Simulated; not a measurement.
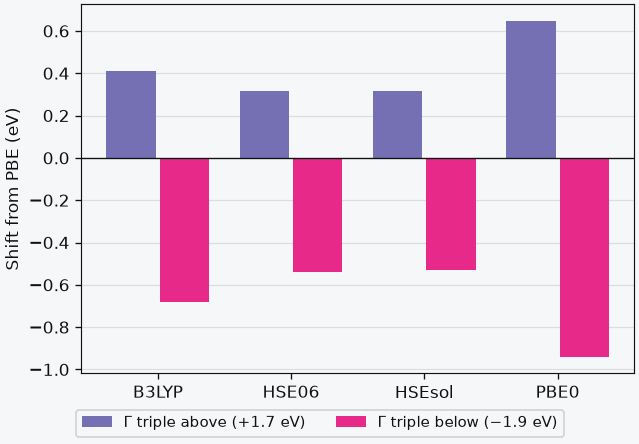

Levels near the Fermi level of ScGa₃, space group Pm-3m (No. 221), 4 atoms in the cell (cubic a = 4.095 Å), a metal, by five methods on one cell, as shifts from PBE. Each level is counted from the Fermi level of its run and named by k point, degeneracy (spin aside) and side; the legend gives its PBE energy.

> Which method departs most from PBE, and how?

PBE0: it moves Γ triple above by +0.65 eV and Γ triple below by −0.94 eV. Exact exchange pushes filled levels down from the Fermi level and so widens the occupied bands.

| method | Γ triple above (eV) | Γ triple below (eV) |
| --- | --- | --- |
| PBE | 1.74 | −1.93 |
| B3LYP | 2.15 | −2.61 |
| HSE06 | 2.06 | −2.47 |
| HSEsol | 2.06 | −2.46 |
| PBE0 | 2.39 | −2.87 |

Settings. PBE: built-in PAW, 7×7×7 k mesh, 420 eV cutoff, Gaussian smearing of 0.05 eV. B3LYP: built-in PAW, 4×4×4 k mesh, 420 eV cutoff, Fermi-Dirac smearing of 0.05 eV. HSE06: built-in PAW, 4×4×4 k mesh, 420 eV cutoff, Fermi-Dirac smearing of 0.05 eV. HSEsol: built-in PAW, 4×4×4 k mesh, 420 eV cutoff, Fermi-Dirac smearing of 0.05 eV. PBE0: built-in PAW, 4×4×4 k mesh, 420 eV cutoff, Fermi-Dirac smearing of 0.05 eV. No run carries moments or holds spin-orbit coupling.

B3LYP, HSE06, HSEsol and PBE0: the k mesh is coarse, so the values aren't converged, least of all with exact exchange. B3LYP, HSE06, HSEsol and PBE0: the PAW data sets were made with another functional. B3LYP and PBE0: unscreened exact exchange wrongly thins out the states at the Fermi level of a metal. The meshes or smearings differ, which moves the Fermi levels.

Wall times with 4 atoms in the input: PBE single point, 0.96 s; PBE0 single point, 25 s; B3LYP single point, 59 s; HSE06 band structure, 2.2 min; HSEsol band structure, 2.5 min. They ran on 2 threads of various Intel Xeon processors. Launch command: `dft run input.yaml --threads 2 --pin off --max-ram 5632MiB --backend cpu --events-out ev --progress --plain --runs-dir out`. This isn't a like-for-like benchmark. The hosts were shared, so the times are rough. The program was a development build.
